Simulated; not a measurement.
# MgF2: ab initio molecular dynamics

This session takes MgF2 and sets out to follow short trajectories in a supercell.

Program: an electronic-structure code. Level of theory: DFT PBE, scalar-relativistic, plane waves, PAW. These are calculated values, not measurements.

### 1 The starting structure

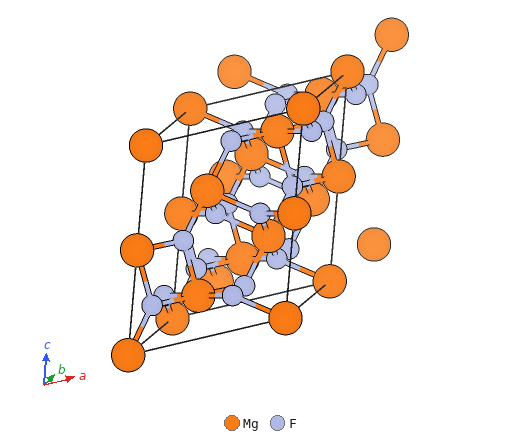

Start, viewed slightly off an axis; magnesium orange, fluorine light blue. 1×2×1 cells are drawn. Atoms on the faces are drawn again on the opposite ones.

As a file:

```xyz
18
Lattice="0.0000 -4.6213 3.0159 -4.6213 0.0000 3.0159 -4.6213 -4.6213 -3.0159" Properties=species:S:1:pos:R:3 pbc="T T T"
Mg   -4.6213   -4.6213    0.0000
Mg   -4.6213   -4.6213    3.0159
Mg    0.0000    0.0000    0.0000
Mg   -2.3106   -2.3106    1.5080
Mg   -6.9319   -6.9319    1.5080
Mg   -6.9319   -6.9319    4.5238
F    -3.2220   -3.2220    0.0000
F    -3.2220   -3.2220    3.0159
F    -7.8433   -7.8433    3.0159
F    -3.7100   -0.9113    1.5080
F    -8.3313   -5.5326    1.5079
F    -3.7100   -5.5326    1.5079
F    -1.3993   -1.3993    0.0000
F    -6.0206   -6.0206    0.0000
F    -6.0206   -6.0206    3.0159
F    -0.9113   -3.7100    1.5079
F    -5.5326   -8.3313    1.5080
F    -5.5326   -3.7100    1.5079
```

The cell is taken as given, not relaxed at this level.

### 2 Reference: the perfect supercell

input.yaml

```yaml
crystal:
  lattice:
    - [0.0, -4.6213, 3.0159]
    - [-4.6213, 0.0, 3.0159]
    - [-4.6213, -4.6213, -3.0159]
  atoms:
    - { symbol: Mg, position: [0.3333333333, 0.3333333333, 0.6666666667] }
    - { symbol: Mg, position: [0.6666666667, 0.6666666667, 0.3333333333] }
    - { symbol: Mg, position: [0.0, 0.0, 0.0] }
    - { symbol: Mg, position: [0.3333333333, 0.3333333333, 0.1666666667] }
    - { symbol: Mg, position: [0.6666666667, 0.6666666667, 0.8333333333] }
    - { symbol: Mg, position: [1.0, 1.0, 0.5] }
    - { symbol: F, position: [0.2324, 0.2324, 0.4648] }
    - { symbol: F, position: [0.5657333333, 0.5657333333, 0.1314666667] }
    - { symbol: F, position: [0.8990666667, 0.8990666667, 0.7981333333] }
    - { symbol: F, position: [0.0305333333, 0.6361333333, 0.1666666667] }
    - { symbol: F, position: [0.3638666667, 0.9694666667, 0.8333333333] }
    - { symbol: F, position: [0.6972, 0.3028, 0.5] }
    - { symbol: F, position: [0.1009333333, 0.1009333333, 0.2018666667] }
    - { symbol: F, position: [0.4342666667, 0.4342666667, 0.8685333333] }
    - { symbol: F, position: [0.7676, 0.7676, 0.5352] }
    - { symbol: F, position: [0.6361333333, 0.0305333333, 0.1666666667] }
    - { symbol: F, position: [0.9694666667, 0.3638666667, 0.8333333333] }
    - { symbol: F, position: [0.3028, 0.6972, 0.5] }
  symmetry: { detect: false }
basis:
  ecutwfc: 420
kpoints:
  mp_grid: { grid: [2, 2, 2], shift: [0.5, 0.5, 0.5] }
hamiltonian:
  xc: pbe
scf:
  occupations: { method: gaussian, width: 0.1 }
output:
  forces: true
  stress: true
  eigenvalues: true
```

Command:

```
$ dft run input.yaml --threads 4 --pin off --max-ram 5120MiB --backend cpu --events-out ev --progress --plain --runs-dir out
```

Standard output, cut to the lines that bear on the results:

```text
Warning: RAYON_NUM_THREADS=4 ignored (pool sized by the plan → 4); use --threads N
[...]
Pseudopotentials: kind: paw
Pseudopotential: Mg, paw, valence charge 10, recommended cutoff 420 eV (normal), Mg.paw
Pseudopotential: F, paw, valence charge 7, recommended cutoff 420 eV (normal), F.paw
Functional definition: PBE
[...]
Crystal: 18 atoms, lattice volume = 193.226 Å³
Basis set: ecut = 420 eV, 3761 PW (Γ), exchange–correlation on 80×80×100 points (8 copies of the dense FFT grid, shifted against one another)
Bands: 90, of which v1, the nominal top of the filled ones, is band 72 counted from 1 (71 counted from 0)
Symmetry: 1 space group operations
k-points: 4 of 8 (time reversal used)
[...]
SCF iter   1: F=—  HF=-21273.116169 eV  |F-HF|=—  |Δ(HF+E_count)|=         —  Δρ=6.99e-4  dr2=5.94e-4  ethr=1.77e-3  ⟨swp⟩=5.2  Hψ=1460  notcnv=0  defer=18
[...]
SCF iter   6: F=-21273.117820 eV  HF=-21273.117820 eV  |F-HF|=5.94e-8  |Δ(HF+E_count)|=   5.83e-7  Δρ=8.84e-6  dr2=8.09e-8  ethr=6.94e-11  ⟨swp⟩=9.2  Hψ=1343  notcnv=0
[...]
SCF converged after 6 iterations
Free energy (F): -21273.117820 eV
[...]
E sigma→0 (E₀):  -21273.117820 eV
Fermi energy:    6.541476 eV
[...]
--- Forces (eV/Å), atoms counted from 1 ---
  atom   1  Mg    -0.00000391    -0.00000446     0.00000219
  atom   2  Mg     0.00000797     0.00000466    -0.00000251
  atom   3  Mg    -0.00000086    -0.00000204     0.00000122
  atom   4  Mg    -0.00000574     0.00000030    -0.00002445
  atom   5  Mg     0.00000340     0.00000071     0.00002260
  atom   6  Mg     0.00000033     0.00000030     0.00000197
  atom   7  F     -0.03929864    -0.03929734     0.00005065
  atom   8  F     -0.03929752    -0.03929713     0.00006302
[...]
--- Stress (GPa, compression-positive) ---
        5.553726      -0.003140       0.008111
       -0.003140       5.553725       0.008111
        0.008111       0.008111       7.546177
  P = ⅓ Tr σ = 6.2179 GPa (62.179 kbar)
--- Band table (eV) ---
[...]
```

It took 1.6 s on 4 threads of an x86-64 CPU, shared host; peak memory 0.61 GiB.

### 3 A trajectory at 2600 K

63 steps of 1 fs with a Langevin thermostat and barostat, velocities drawn for 2600 K, at 1.10 times the reference volume, target pressure 0 GPa.

Edit input.yaml of step 2 so:

```diff
@@ -2,5 +2,5 @@
   lattice:
-    - [0.0, -4.6213, 3.0159]
-    - [-4.6213, 0.0, 3.0159]
-    - [-4.6213, -4.6213, -3.0159]
+    - [0.0, -4.7704760976, 3.1132536002]
+    - [-4.7704760976, 0.0, 3.1132536002]
+    - [-4.7704760976, -4.7704760976, -3.1132536002]
   atoms:
@@ -24,3 +24,2 @@
     - { symbol: F, position: [0.3028, 0.6972, 0.5] }
-  symmetry: { detect: false }
 basis:
@@ -32,3 +31,5 @@
 scf:
-  occupations: { method: gaussian, width: 0.1 }
+  occupations: { method: fermi_dirac, width: 0.2241 }
+  lower_state_search: "off"
+  convergence: { dr2_threshold: 1.0e-07 }
 output:
@@ -36,2 +37,10 @@
   stress: true
-  eigenvalues: true
+md:
+  timestep: 1.0
+  n_steps: 63
+  ensemble: npt_langevin
+  temperature: 2600.0
+  initial_velocities: maxwell_boltzmann
+  seed: 4788
+  friction: 0.02
+  pressure: 0.0
```

Command:

```
$ dft run input.yaml --threads 4 --pin off --max-ram 5120MiB --backend cpu --events-out ev --progress --plain --runs-dir out
```

Standard output, cut to the lines that bear on the results:

```text
Warning: md: disabling space-group detection — thermal motion breaks the input geometry's symmetry, so no spatial operation reduces the k-mesh or symmetrises the density; time reversal is kept, so that k and −k are solved as one point where they differ and the mesh holds both, and exact [...]
Warning: md.ensemble: scf.convergence.dr2_threshold = 1e-7 eV (the SCF's general default) is looser than the 9e-8 eV advised for a trajectory that moves its cell on the stress, at its friction, temperature and timestep (5e-9 eV for each atom of the cell: 18). What an SCF threshold leaves [...]
Warning: RAYON_NUM_THREADS=4 ignored (pool sized by the plan → 4); use --threads N
band count auto-derived: 94 (N_el = 144.0; filled up to band 72; 90 by the electrons, moments and atoms)
[...]
[... 4 set-up lines as earlier in the session ...]
[...]
Crystal: 18 atoms, lattice volume = 212.549 Å³
[...]
k-points: 4 of 8 (time reversal used)
[...]
SCF iter   1: F=—  HF=-21273.248232 eV  |F-HF|=—  |Δ(HF+E_count)|=         —  Δρ=6.59e-4  dr2=6.57e-4  ethr=1.77e-3  ⟨swp⟩=6.2  Hψ=1630  notcnv=0
[...]
md step     0: t =     0.00 fs  T =  2455.6 K  F+E_penalty+E_count = -21273.24972785 eV  E_kin = 5.713292 eV  conserved = -21268.73716214 eV  P_inst = -0.3447 GPa  V = 212.5491 Å³  selection 1  (6 SCF iters)
[...]
md step     4: t =     4.00 fs  T =  2348.9 K  F+E_penalty+E_count = -21272.90925919 eV  E_kin = 5.465069 eV  conserved = -21268.73671966 eV  P_inst = -0.0434 GPa  V = 212.6498 Å³  selection 1  (7 SCF iters)
[...]
md step     8: t =     8.00 fs  T =  2123.5 K  F+E_penalty+E_count = -21272.11600790 eV  E_kin = 4.940771 eV  conserved = -21268.73501464 eV  P_inst = 1.5422 GPa  V = 211.9699 Å³  selection 1  (5 SCF iters)
[...]
md step    12: t =    12.00 fs  T =  1910.5 K  F+E_penalty+E_count = -21271.22053906 eV  E_kin = 4.445230 eV  conserved = -21268.73397884 eV  P_inst = 3.3201 GPa  V = 211.5741 Å³  selection 1  (5 SCF iters)
[...]
md step    16: t =    16.00 fs  T =  1664.9 K  F+E_penalty+E_count = -21270.53178662 eV  E_kin = 3.873782 eV  conserved = -21268.73265923 eV  P_inst = 4.3605 GPa  V = 211.4343 Å³  selection 1  (5 SCF iters)
md step    17: t =    17.00 fs  T =  1643.8 K  F+E_penalty+E_count = -21270.39458626 eV  E_kin = 3.824525 eV  conserved = -21268.73305367 eV  P_inst = 4.5254 GPa  V = 211.4518 Å³  selection 1  (5 SCF iters)
```

### 4 The output, continued: dynamics (npt_langevin) at 2600 K, volume x 1.1

The log, continued, cut to the lines that bear on the results:

```text
md step    18: t =    18.00 fs  T =  1799.0 K  F+E_penalty+E_count = -21270.27711708 eV  E_kin = 4.185616 eV  conserved = -21268.73350383 eV  P_inst = 4.8317 GPa  V = 211.4940 Å³  selection 1  (5 SCF iters)
[...]
md step    29: t =    29.00 fs  T =  2109.8 K  F+E_penalty+E_count = -21268.83322535 eV  E_kin = 4.908803 eV  conserved = -21268.73478435 eV  P_inst = 4.9989 GPa  V = 213.4678 Å³  selection 1  (5 SCF iters)
[...]
md step    40: t =    40.00 fs  T =  1755.2 K  F+E_penalty+E_count = -21268.07816611 eV  E_kin = 4.083897 eV  conserved = -21268.73596917 eV  P_inst = 1.5415 GPa  V = 218.6377 Å³  selection 1  (7 SCF iters)
[...]
md step    51: t =    51.00 fs  T =  2518.8 K  F+E_penalty+E_count = -21268.04055310 eV  E_kin = 5.860361 eV  conserved = -21268.73686985 eV  P_inst = 0.5232 GPa  V = 224.6083 Å³  selection 1  (5 SCF iters)
[...]
  atom   4  Mg    -0.58675763     1.25156550    -0.54771831
  atom   5  Mg     1.56714925     1.34247693     2.87341710
  atom   6  Mg     0.04157097    -0.94165932     0.49421428
  atom   7  F      0.43350705    -0.13699531     0.21336690
  atom   8  F     -1.88303414    -1.76288377    -2.69932568
[...]
--- Stress (GPa, compression-positive) ---
       -2.251094      -3.236639       2.137881
       -3.236639      -3.486664       3.621491
        2.137882       3.621492      -2.685437
  P = ⅓ Tr σ = -2.8077 GPa (-28.077 kbar)
--- MD trajectory: 63 steps, t = 0.0 → 63.0 fs ---
  final state: T = 2283.8 K   F+E_penalty+E_count = -21266.78219677 eV   E_kin = 5.313588 eV
  conserved energy: peak-to-peak 5.510e-3 eV (3.061e-4 eV/atom) over 63.0 fs
  cell: V = 231.9906 Å³ at the end; means of 64 rows, the approach among them: V = 217.5289 Å³, P_inst = 2.1209 GPa
  mean static stress (GPa): xx -0.3607  yy -2.0821  zz 1.7594  yz -0.0562  xz 1.9409  xy -1.2976
  the result is of one more SCF, on plane waves selected at the last cell: its energy does not rank with the rows'
```

Run time: 90 s. Hardware: 4 threads of an x86-64 CPU, shared host; peak memory 0.74 GiB.

### 5 Traces and frames

Every 3 steps (energy changes from step 0; pressure with its kinetic part):

```csv
time (fs),T (K),potential (meV/atom),pressure (GPa)
0.0,2456,0.0,-0.3
3.0,2500,11.2,-0.1
6.0,2057,38.6,0.4
9.0,1962,75.8,1.9
12.0,1910,112.7,3.3
15.0,1571,142.8,4.0
18.0,1799,165.1,4.8
21.0,2196,187.4,5.6
24.0,2193,207.3,5.4
27.0,2150,229.4,5.2
30.0,2222,252.6,4.9
33.0,1905,272.1,3.9
36.0,1750,281.6,2.9
39.0,1683,285.5,1.8
42.0,1797,290.0,1.1
45.0,1756,292.2,0.6
48.0,2014,290.4,0.4
51.0,2519,289.4,0.5
54.0,2320,294.6,0.0
57.0,2329,307.0,-0.3
60.0,2161,330.3,-0.5
63.0,2284,359.3,-0.4
```

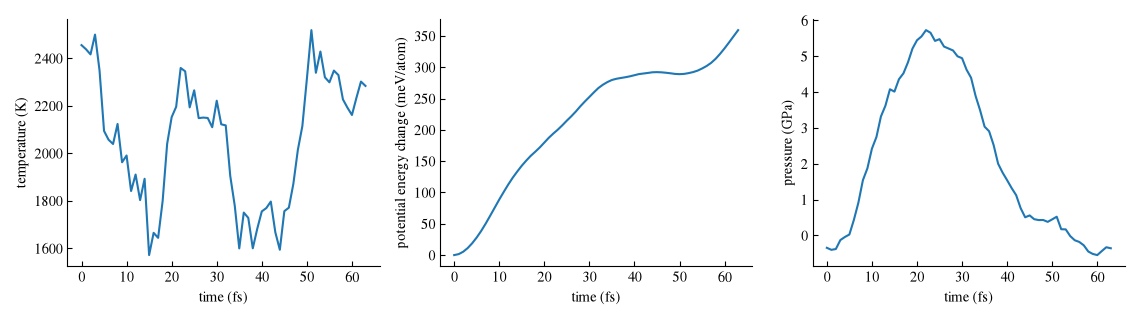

Traces against time.

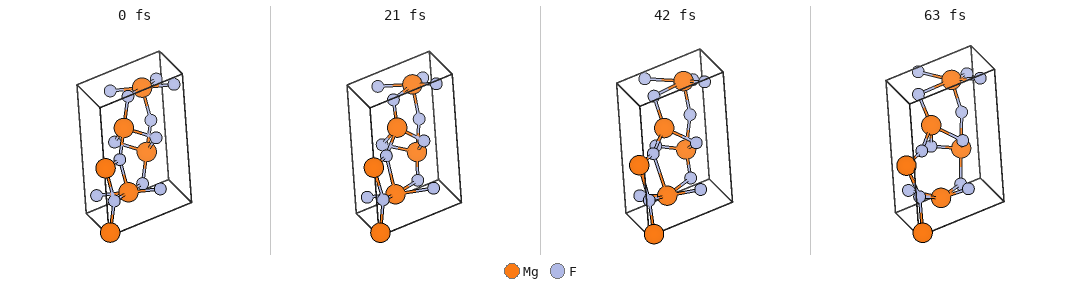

Four frames. Bonds are those of the first frame, kept until they stretch by 40 %. Each atom of the cell is drawn once.

Frames as positions (Å) and forces (eV/Å):

```xyz
18
Lattice="0.000 -4.824 3.148 -4.824 0.000 3.148 -4.824 -4.824 -3.148" Properties=species:S:1:pos:R:3:forces:R:3 pbc="T T T" time_fs=42.0 T_K=1797
Mg   -4.993   -4.785    0.322    0.046    0.400   -0.953
Mg   -4.972   -4.840    3.173    0.544   -0.938    1.869
Mg    0.201   -0.095    0.100   -1.191    0.638   -1.018
Mg   -2.185   -2.196    1.446    0.864   -0.019   -0.202
Mg   -7.430   -7.475    1.566   -0.189    0.081   -1.006
Mg   -7.530   -7.072    4.529    2.697    0.098    2.642
F    -3.679   -3.300   -0.366    0.093   -0.347    0.670
F    -3.352   -3.881    3.293    0.105    2.156    0.525
F    -8.334   -7.927    3.234   -0.814   -1.946   -2.055
F    -3.712   -1.065    1.624   -1.831   -0.052   -0.670
F    -9.613   -5.979    1.696    0.898    0.268    0.836
F    -3.580   -5.516    1.587   -2.648    1.019   -0.924
F    -1.447   -1.258   -0.372   -0.336   -1.071    0.669
F    -6.947   -5.646    0.014    1.293   -0.450    1.445
F    -6.369   -6.403    2.880    0.173    0.454    0.364
F    -0.939   -3.819    1.612   -0.007    0.216   -0.816
F    -5.880   -8.311    0.990    0.905   -0.499    0.698
F    -5.746   -3.736    1.946   -0.604   -0.007   -2.073
18
Lattice="0.000 -4.912 3.205 -4.912 0.000 3.205 -4.912 -4.912 -3.205" Properties=species:S:1:pos:R:3:forces:R:3 pbc="T T T" time_fs=63.0 T_K=2284
Mg   -5.197   -4.777    0.195    0.010    0.864    0.007
Mg   -5.054   -5.100    3.523    0.526    0.649   -1.278
Mg    0.084   -0.093    0.066   -0.472    0.453    0.427
Mg   -2.052   -2.267    1.673   -0.587    1.252   -0.548
Mg   -7.563   -7.443    1.526    1.567    1.343    2.873
Mg   -7.756   -7.029    4.678    0.042   -0.942    0.494
F    -3.857   -3.347   -0.422    0.434   -0.137    0.213
F    -3.326   -3.642    3.667   -1.883   -1.763   -2.699
F    -8.445   -8.337    3.256    0.248    1.130   -0.243
F    -4.249   -1.224    1.877    0.427    0.005   -1.675
F    -9.970   -6.405    1.898    0.586    1.652    0.252
F    -3.987   -5.466    1.723    1.007   -2.257   -0.869
F    -1.589   -1.416   -0.403   -0.725   -0.060    1.066
F    -7.300   -5.491   -0.013    1.612   -2.021    0.861
F    -6.505   -6.573    2.990   -0.418    0.494    0.404
F    -0.989   -3.754    1.477   -0.031   -1.627    0.209
F    -5.889   -8.689    1.121   -0.165    0.151    0.717
F    -5.451   -3.928    1.930   -2.178    0.815   -0.213
```

Pair distribution functions g(r) over the second half, up to half the cell's height:

| r (Å) | F-Mg | F-F |
| --- | --- | --- |
| 1.55 | 0.0 | 0.0 |
| 1.65 | 0.1 | 0.0 |
| 1.75 | 1.0 | 0.0 |
| 1.85 | 2.4 | 0.0 |
| 1.95 | 3.4 | 0.0 |
| 2.05 | 4.7 | 0.0 |
| 2.15 | 4.1 | 0.1 |
| 2.25 | 1.9 | 0.5 |
| 2.35 | 0.5 | 0.4 |
| 2.45 | 0.5 | 1.1 |
| 2.55 | 0.6 | 1.4 |

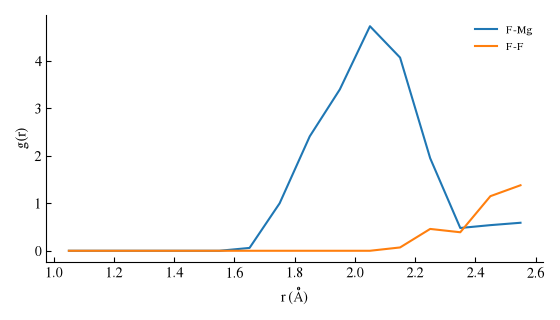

Pair distribution functions, second half of the run.

(Continued in part 2 of 2.)
